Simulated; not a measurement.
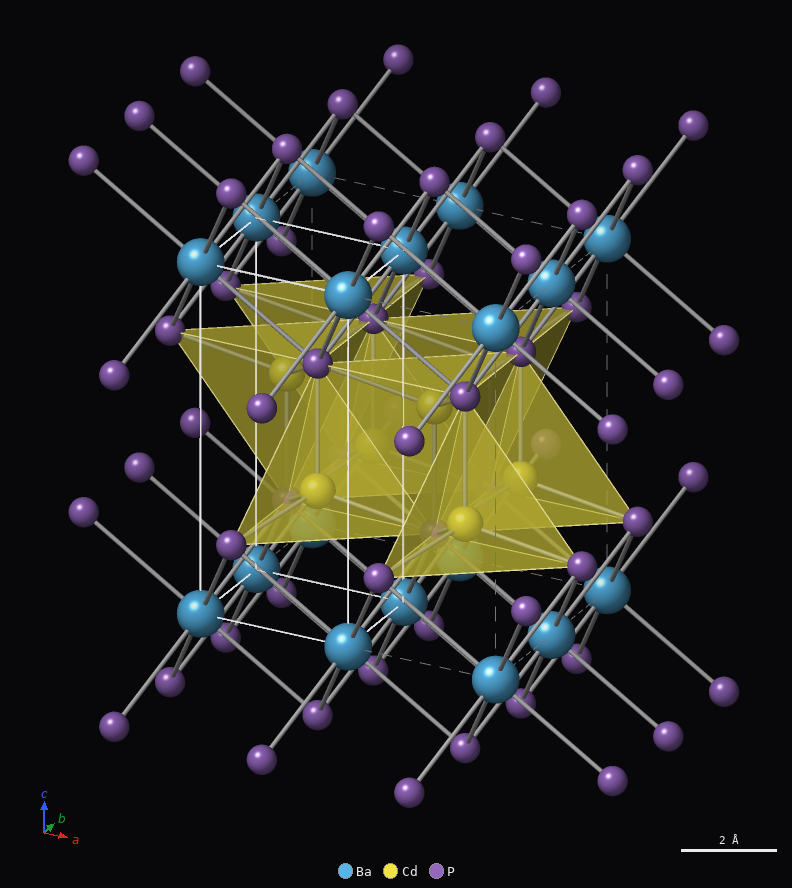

Drawn in the polyhedral manner and seen slightly off an axis. The solid box is one conventional unit cell, and 2×2×1 cells are shown. Some atoms of the next cells are drawn as well. Cell: a = 4.437 Å, b = 4.437 Å, c = 7.615 Å, α = 90.00°, β = 90.00°, γ = 120.00°.

In words:

It has the composition BaCd2P2. Space group: P-3m1 (No. 164). Lattice: primitive hexagonal. In terms of structure types, this is CaAl₂Si₂ type. With Z = 1, the cell contains 1 Ba, 2 Cd, 2 P. The polyhedra are CdP4 tetrahedra; they share corners and edges. Each Ba atom is coordinated by six P in a distorted octahedral arrangement at about 3.3 Å. Each Cd is bonded to four P in a tetrahedral arrangement at about 2.7 to 2.8 Å. P is coordinated by four Cd and three Ba (about 2.7 to 2.8 Å to Cd, 3.3 Å to Ba). With all bonds counted the structure is a three-dimensional framework. Leaving out the bonds to Ba, what remains is CdP layers parallel to (001).

The structure comes from a structure listed in the Materials Project. Earlier steps of the study may have refined or changed the cell and positions. A calculation with the program used it as input.

Time and hardware: the PBE single point behind this (5 atoms in its input) took 7.5 s on one thread (processor not recorded). The command was `dft run input.yaml --threads 1 --pin off --max-ram 1331MiB --backend cpu --events-out ev --progress --plain --runs-dir out`. The program was a development build.
